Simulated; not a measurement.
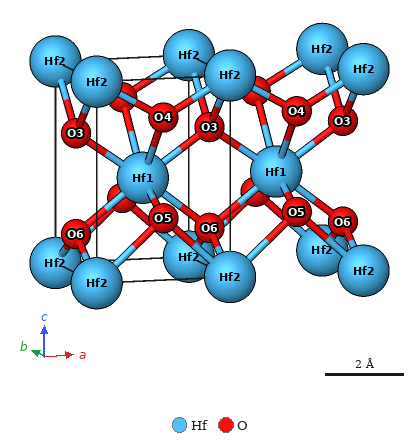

The structure as given in the input (ball-and-stick view of the cell of the calculation, repeated 2 × 1 × 1, seen slightly off an axis; atoms are numbered from 1 in the order of the input). An atom can appear more than once, as a periodic image.

# What a change does: single-point calculation on HfO2

System: HfO2 (6 atoms in the cell).
Method of run A: DFT PBE, scalar-relativistic, plane waves, PAW, no spin polarisation.

The structure derives from a Materials Project entry. Text and figures count atoms from 1; the logs count them from 0 in places.

**The input, run A**
```yaml
crystal:
  lattice:
    - [3.6043048131, 0.0, 0.0]
    - [0.0, 3.6043048131, 0.0]
    - [0.0, 0.0, 5.2639671549]
  atoms:
    - { symbol: Hf, position: [0.5, 0.5, 0.4572565722] }
    - { symbol: Hf, position: [0.0, 0.0, 0.0] }
    - { symbol: O, position: [0.0, 0.5, 0.6932521152] }
    - { symbol: O, position: [0.5, 0.0, 0.8067478848] }
    - { symbol: O, position: [0.5, 0.0, 0.3067478848] }
    - { symbol: O, position: [0.0, 0.5, 0.1932521152] }
basis:
  ecutwfc: 420
kpoints:
  mp_grid: { grid: [6, 6, 4] }
hamiltonian:
  xc: pbe
scf:
  occupations: { method: gaussian, width: 0.05 }
output:
  forces: true
  stress: true
  eigenvalues: true
```

Launched with:
```bash
dft run input.yaml --threads 2 --pin off --max-ram 5120MiB --backend cpu --events-out ev --progress --plain --runs-dir out
```

Hardware: 2 threads of Intel Xeon (Sapphire Rapids), 32 GiB of memory available, shared host.

**Output, shortened to warnings, some set-up lines, iterations and results (run A)**
```
Basis set: ecut = 420 eV, 1321 PW (Γ), exchange–correlation on 50×50×72 points (8 copies of the dense FFT grid, shifted against one another)
Symmetry: 4 space group operations
k-points: 48 of 144 (time reversal used)
Initial density: superposition of atomic densities (neutral atoms: chi_scale 0, normalization atom), corrected by the library's trained network
[...]
SCF iter   1: F=—  HF=-33722.466715 eV  |F-HF|=—  |Δ(HF+E_count)|=         —  Δρ=3.72e-3  dr2=5.06e-3  ethr=1.77e-3  ⟨swp⟩=5.7  Hψ=7139  notcnv=0  defer=1
SCF iter   2: F=—  HF=-33722.467146 eV  |F-HF|=—  |Δ(HF+E_count)|=   4.31e-4  Δρ=1.87e-3  dr2=9.78e-4  ethr=6.66e-6  ⟨swp⟩=2.0  Hψ=4027  notcnv=0  defer=1
SCF iter   3: F=—  HF=-33722.467415 eV  |F-HF|=—  |Δ(HF+E_count)|=   2.69e-4  Δρ=7.52e-4  dr2=2.57e-4  ethr=1.29e-6  ⟨swp⟩=2.0  Hψ=3376  notcnv=0
SCF iter   4: F=—  HF=-33722.467485 eV  |F-HF|=—  |Δ(HF+E_count)|=   6.96e-5  Δρ=1.65e-4  dr2=1.73e-5  ethr=3.38e-7  ⟨swp⟩=2.0  Hψ=3493  notcnv=0
SCF iter   5: F=—  HF=-33722.467352 eV  |F-HF|=—  |Δ(HF+E_count)|=   1.32e-4  Δρ=8.88e-5  dr2=4.78e-6  ethr=2.28e-8  ⟨swp⟩=2.0  Hψ=3536  notcnv=0
SCF iter   6: F=—  HF=-33722.467352 eV  |F-HF|=—  |Δ(HF+E_count)|=   2.00e-7  Δρ=2.59e-5  dr2=5.37e-7  ethr=6.29e-9  ⟨swp⟩=2.0  Hψ=3878  notcnv=0
SCF iter   7: F=—  HF=-33722.467353 eV  |F-HF|=—  |Δ(HF+E_count)|=   4.14e-7  Δρ=1.55e-5  dr2=1.44e-7  ethr=1.32e-10  ⟨swp⟩=8.5  Hψ=10454  notcnv=0
SCF iter   8: F=-33722.467353 eV  HF=-33722.467353 eV  |F-HF|=9.74e-9  |Δ(HF+E_count)|=   7.57e-8  Δρ=7.19e-6  dr2=3.02e-8  ethr=1.32e-10  ⟨swp⟩=5.2  Hψ=8249  notcnv=0
SCF 1 converged in 8 iterations: F = -33722.467353 eV  dr2 = 3.02e-8
SCF converged after 8 iterations
Free energy (F): -33722.467353 eV
Harris-Foulkes:  -33722.467353 eV  (|F-HF|=9.74e-9)
Internal energy: -33722.467353 eV  (E = F + TS)
E sigma→0 (E₀):  -33722.467353 eV
Fermi energy:    17.006803 eV
--- Per-component energies (eV) ---
  E_band       = 26.772773
  E_kinetic    = 1543.526941
  E_local      = -11929.534201  (includes V_loc(G=0)·N_el)
  E_nonlocal   = -2293.994982
  E_hartree    = 5454.044012
  E_xc         = -895.377722
  E_vxc        = -909.351299  (∫ρ·V_xc dr)
  E_paw        = -14486.363815  (= ΣΔE_a)
  E_vpaw       = 2708.031873  (= ΣTr[D̂ρ^β])
  E_aug_tail   = 0.010048  (compensation charges beyond the density's cutoff)
  E_ewald      = -11114.777635
  E_smearing   = -0.000000  (= −TS)
  E_closure    = 0.000000  (closes the sum)
  Σ components = -33722.467353   (vs F -33722.467353, Δ=0.00e0)
--- Forces (eV/Å), atoms counted from 1 ---
  atom   1  Hf     0.00000000     0.00000000     4.98969172
  atom   2  Hf     0.00000000     0.00000000    -3.06794882
  atom   3  O      0.00000000     0.00000000    -1.10342874
  atom   4  O      0.00000000     0.00000000     0.62455809
  atom   5  O      0.00000000     0.00000000    -1.64503676
  atom   6  O      0.00000000     0.00000000     0.20227293
  max |Σ_I F_I| component: 1.08e-4 eV/Å
--- Stress (GPa, compression-positive) ---
       -6.664113       0.000000       0.000000
        0.000000      15.206216       0.000000
        0.000000       0.000000       0.357173
  P = ⅓ Tr σ = 2.9664 GPa (29.664 kbar)
```

Run B used a changed input.

**The two runs side by side**

| quantity | run A | run B |
| --- | --- | --- |
| outcome | converged | converged |
| free energy per atom (eV) | −5620.4112 | −5620.4596 |
| gap on the mesh (eV) | 3.66 | 4.71 |
| pressure (GPa) | 2.97 | 3.32 |
| largest force (eV/Å) | 4.990 | 3.101 |
| SCF iterations | 8 | 8 |
| irreducible k-points | 48 | 56 |
| plane waves at Γ | 1321 | 1321 |
| wall time (shared host) | 5.2 s | 5.3 s |

Which change of the input explains these differences?

The change (lines with − go, lines with + come):
```diff
-    - { symbol: Hf, position: [0.5, 0.5, 0.4572565722] }
+    - { symbol: Hf, position: [0.5, 0.4375746471, 0.5] }
```

With the same functional and potentials, run B lies 48.4 meV per atom lower. The gap on the mesh goes from 3.66 to 4.71 eV. The pressure goes from 2.97 to 3.32 GPa. The largest force goes from 4.990 to 3.101 eV/Å. The number of SCF iterations is the same. The irreducible k-points go from 48 to 56.

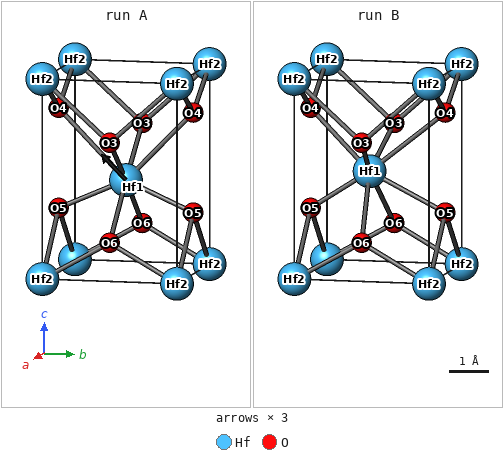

The two input geometries at one scale (ball-and-stick view of the cell of the calculation, seen slightly off an axis). The black arrows on the first give the shifts of the atoms relative to the cell, magnified 3 times. The atom that moves furthest is Hf1 (0.32 Å). O stays in place. The lattice vectors keep their values. Among the contacts that change: Hf1–O4 2.575 → 2.257 Å, Hf1–O5 1.969 → 2.268 Å, Hf1–O6 2.276 → 2.430 Å, Hf1–O3 2.189 → 2.082 Å.

**Output, shortened to warnings, some set-up lines, iterations and results (run B)**
```
Basis set: ecut = 420 eV, 1321 PW (Γ), exchange–correlation on 50×50×72 points (8 copies of the dense FFT grid, shifted against one another)
Symmetry: 2 space group operations
k-points: 56 of 144 (time reversal used)
Initial density: superposition of atomic densities (neutral atoms: chi_scale 0, normalization atom), corrected by the library's trained network
[...]
SCF iter   1: F=—  HF=-33722.756233 eV  |F-HF|=—  |Δ(HF+E_count)|=         —  Δρ=3.32e-3  dr2=3.20e-3  ethr=1.77e-3  ⟨swp⟩=5.9  Hψ=8295  notcnv=0
SCF iter   2: F=—  HF=-33722.757250 eV  |F-HF|=—  |Δ(HF+E_count)|=   1.02e-3  Δρ=1.80e-3  dr2=1.08e-3  ethr=4.21e-6  ⟨swp⟩=2.2  Hψ=4775  notcnv=0
SCF iter   3: F=—  HF=-33722.757716 eV  |F-HF|=—  |Δ(HF+E_count)|=   4.66e-4  Δρ=5.75e-4  dr2=2.01e-4  ethr=1.42e-6  ⟨swp⟩=2.0  Hψ=4073  notcnv=0
SCF iter   4: F=—  HF=-33722.757694 eV  |F-HF|=—  |Δ(HF+E_count)|=   2.17e-5  Δρ=1.88e-4  dr2=2.24e-5  ethr=2.65e-7  ⟨swp⟩=2.0  Hψ=4060  notcnv=0
SCF iter   5: F=—  HF=-33722.757616 eV  |F-HF|=—  |Δ(HF+E_count)|=   7.85e-5  Δρ=6.71e-5  dr2=3.76e-6  ethr=2.95e-8  ⟨swp⟩=2.0  Hψ=3945  notcnv=0
SCF iter   6: F=—  HF=-33722.757618 eV  |F-HF|=—  |Δ(HF+E_count)|=   1.96e-6  Δρ=3.95e-5  dr2=1.06e-6  ethr=4.95e-9  ⟨swp⟩=2.0  Hψ=4522  notcnv=0
SCF iter   7: F=—  HF=-33722.757618 eV  |F-HF|=—  |Δ(HF+E_count)|=   2.14e-7  Δρ=1.83e-5  dr2=2.11e-7  ethr=1.39e-9  ⟨swp⟩=2.0  Hψ=4518  notcnv=0
SCF iter   8: F=-33722.757618 eV  HF=-33722.757618 eV  |F-HF|=8.06e-9  |Δ(HF+E_count)|=   2.57e-7  Δρ=8.88e-6  dr2=3.75e-8  ethr=1.32e-10  ⟨swp⟩=7.1  Hψ=10497  notcnv=0
SCF 1 converged in 8 iterations: F = -33722.757618 eV  dr2 = 3.75e-8
SCF converged after 8 iterations
Free energy (F): -33722.757618 eV
Harris-Foulkes:  -33722.757618 eV  (|F-HF|=8.06e-9)
Internal energy: -33722.757618 eV  (E = F + TS)
E sigma→0 (E₀):  -33722.757618 eV
Fermi energy:    16.713540 eV
--- Per-component energies (eV) ---
  E_band       = 30.996761
  E_kinetic    = 1544.391505
  E_local      = -11891.439620  (includes V_loc(G=0)·N_el)
  E_nonlocal   = -2293.845676
  E_hartree    = 5437.017383
  E_xc         = -895.597508
  E_vxc        = -909.634009  (∫ρ·V_xc dr)
  E_paw        = -14486.648689  (= ΣΔE_a)
  E_vpaw       = 2707.486821  (= ΣTr[D̂ρ^β])
  E_aug_tail   = 0.010044  (compensation charges beyond the density's cutoff)
  E_ewald      = -11136.645057
  E_smearing   = -0.000000  (= −TS)
  E_closure    = -0.000000  (closes the sum)
  Σ components = -33722.757618   (vs F -33722.757618, Δ=0.00e0)
--- Forces (eV/Å), atoms counted from 1 ---
  atom   1  Hf     0.00000000     2.88318651     1.14120382
  atom   2  Hf     0.00000000    -0.10977277    -0.18893810
  atom   3  O      0.00000000    -0.35630456    -0.03934765
  atom   4  O      0.00000000     0.39493701     0.13267330
  atom   5  O      0.00000000    -2.60758019    -1.09416963
  atom   6  O      0.00000000    -0.20443383     0.04859716
  max |Σ_I F_I| component: 3.22e-5 eV/Å
--- Stress (GPa, compression-positive) ---
        0.500292       0.000000       0.000000
        0.000000       6.464237       7.637089
        0.000000       7.637089       2.997227
  P = ⅓ Tr σ = 3.3206 GPa (33.206 kbar)
```

For both runs: Spin–orbit coupling is left out, which matters for Hf.
